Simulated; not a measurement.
Al₂O₃

The calculation's input:

```
crystal:
  lattice:
    a: 2.673918
    b: 8.95413
    c: 7.045032
    alpha: 90.0
    beta: 90.0
    gamma: 90.0
  space_group: 63
  setting:
    hermann_mauguin: Cmcm
  atoms:
    - { symbol: Al, position: [0.0, 0.0, 0.0] }
    - { symbol: Al, position: [0.5, 0.253981, 0.25] }
    - { symbol: O, position: [0.0, 0.3668, 0.419938] }
    - { symbol: O, position: [0.0, 0.107339, 0.25] }
  reduce_to_primitive: true
kpoints:
  mp_grid:
    grid: [6, 6, 3]
hamiltonian:
  xc: lda
scf:
  convergence:
    dr2_threshold: 1.0e-08
  occupations:
    method: fixed
output:
  write_density: true
  write_potential: true
  volumetric_format: npy
  elf: true
  dos:
    de: 0.1
    method:
      smearing:
        sigma: 0.1
    projected: true
```

Run with:

```sh
python analyse_al2o3.py
```

Below, planes, directions and counts refer to the conventional cell (a = 2.67 Å, b = 8.95 Å, c = 7.05 Å, α = 90.00°, β = 90.00°, γ = 90.00°).

Space group Cmcm; a cell that goes back to a database of computed crystals (as listed there, or changed since), not necessarily the ambient phase.

Computed with an electronic-structure code, DFT LDA, plane waves, PAW.

> What will maps of the valence pseudo-density and electron localisation function show?

Al–O (2.01 Å): ρ is about 0.48 e/Å³ halfway; the ELF peaks at about 0.85 in the valence shell of O, 0.7 Å from its nucleus, and is about 0.80 at the midpoint.

> Metal or insulator at this level of theory?

It is gapped, with a Kohn–Sham gap of 4.2 eV on the k-point mesh (the band edges may lie off the mesh, which would make the gap smaller).

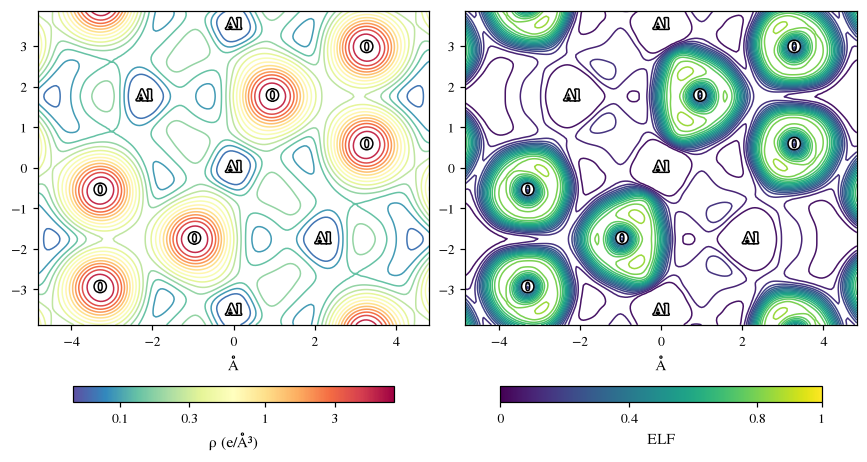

Computed valence pseudo-density and electron localisation function on the (100) plane of the conventional cell, in this order. 

Timing: the run behind this (10 atoms in its input) took 5.2 s of wall time on one thread of Arm Neoverse V1. The host was shared with other jobs. The program was a development build.
